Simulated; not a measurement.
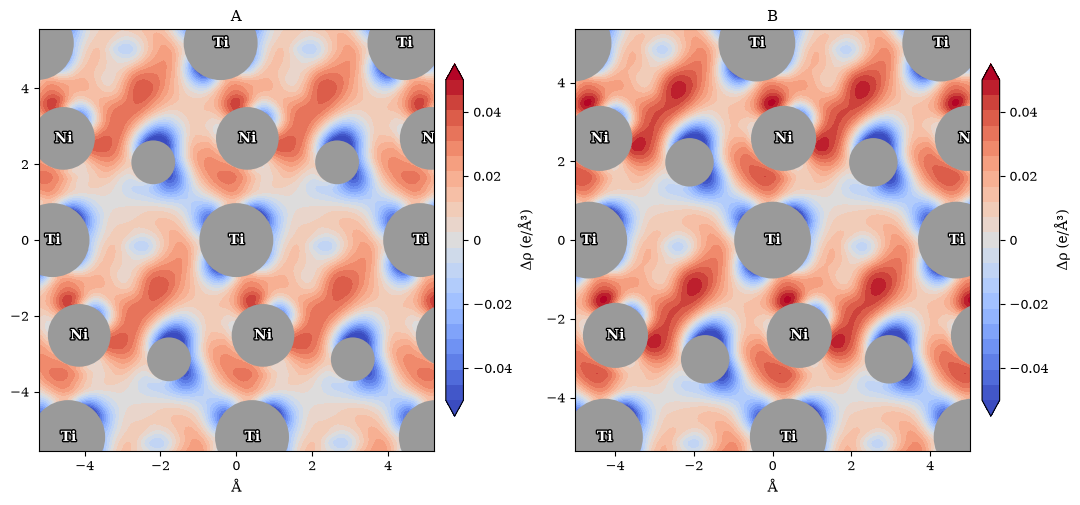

TiNi: deformation density on the (110) plane of the conventional cell at two volumes, with the same fractional coordinates and one colour scale. Grey discs cover the cores.

Space group P2_1/m; spin-polarised.

The calculation used DFT PBE, scalar-relativistic, plane waves, PAW.

How do the two volumes compare, and how does the bonding charge respond?

Answer. A is the larger cell: A has 112 % of the volume of B.
- From B to A, Ni–Ti goes from 2.51 to 2.61 Å, and Δρ at its midpoint from +0.034 to +0.028 e/Å³.
- The pressure is 1 GPa in B and −14 GPa in A.
- The rearranged charge is 0.16 e an atom in B and 0.16 e in A.

Run times: 2.1 min (base cell) and 2 min (scaled cell), on 2 threads of Arm Neoverse N1, with other jobs on the host.
